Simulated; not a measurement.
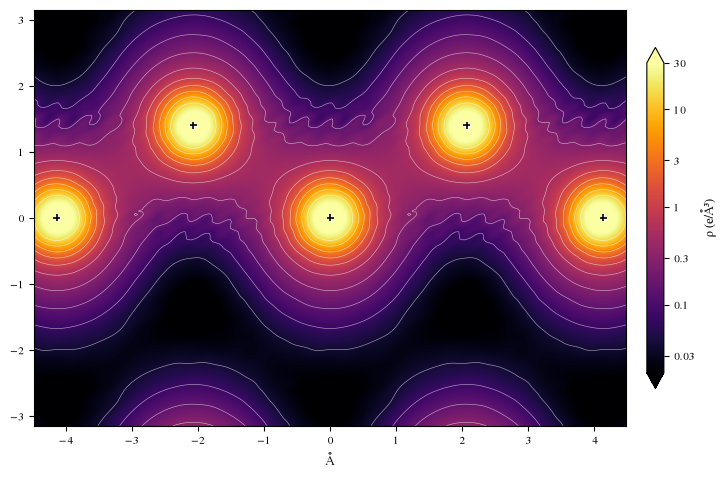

The valence charge density (pseudo) on a plane through atoms (crosses mark nuclei in the plane).

Method: DFT PBEsol, scalar-relativistic, plane waves, PAW.

Candidates:
A. P, a = 3.32 Å, b = 35.27 Å, c = 4.24 Å, α = 90.00°, β = 90.00°, γ = 90.00°. Space group Pmna; a structure from a database of computed crystals, not necessarily the ambient phase; changed on purpose from its base cell (uniaxial strain along c, a, b and atoms relaxed: -4.5 %).
B. Ge, a = 4.13 Å, b = 4.13 Å, c = 5.59 Å, α = 90.00°, β = 90.00°, γ = 90.00°. Space group I4₁/amd; changed on purpose from its base cell (strain +0.030 along x and y, -0.015 along z, atoms carried along); computed pressure about −3 GPa in this cell.
C. TiO2, a = 5.70 Å, b = 5.70 Å, c = 6.26 Å, α = 90.00°, β = 90.00°, γ = 120.00°. Space group P3₁21; computed without spin polarisation.

**Which candidate gave the map?**

Candidate B: Ge on the (100) plane of the conventional cell, which holds Ge. Ge–Ge (2.50 Å): the density is about 0.47 e/Å³ at the midpoint.

Wall times: PBEsol single point (2 atoms), 16 s on 2 threads of Arm Neoverse V2; PBEsol cell relaxation (2 runs, 4 to 9 atoms), 72 s to 3.2 min each on 1 to 2 threads of Arm Neoverse V1. Each time covers all that its run computed. The hosts were shared, so the times are rough. The program was a development build.
